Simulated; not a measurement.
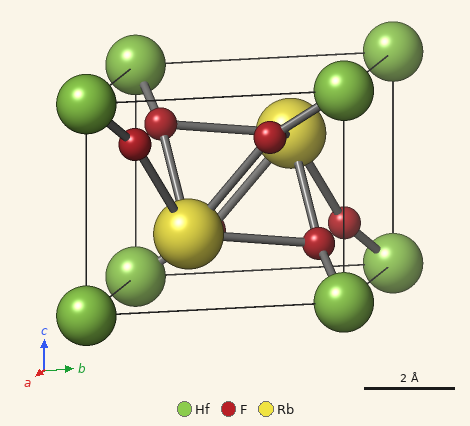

The crystal in a ball-and-stick representation, seen slightly off an axis. The parallelepiped is the simulation cell.

Run with an electronic-structure code, DFT, PAW plane waves, r2SCAN and these settings: plane waves up to 500 eV, 5×5×5 k-points, Fermi-Dirac smearing of 0.053 eV, no spin polarisation.

Question: Give the Bader charge of each element.

Answer: Rb +0.92 e; Hf +2.88 e; F -0.79 e.

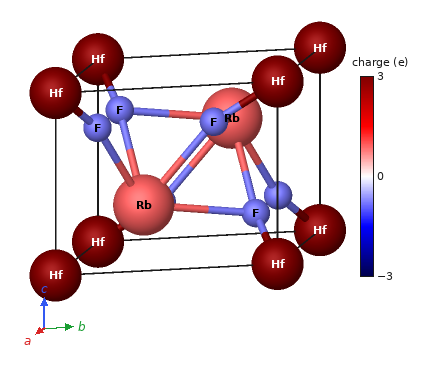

The atoms coloured by those charges.

The structure comes from a structure as deposited in the Crystallography Open Database, scaled to 102.8 % of the listed volume. This is the structure after a relaxation with DFT, PAW plane waves, r2SCAN.

The run behind this (9 atoms in its input) took 61 s of wall time on 2 threads of Intel Xeon 6975P-C (Granite Rapids). The host was shared with other jobs. The program was a development build.
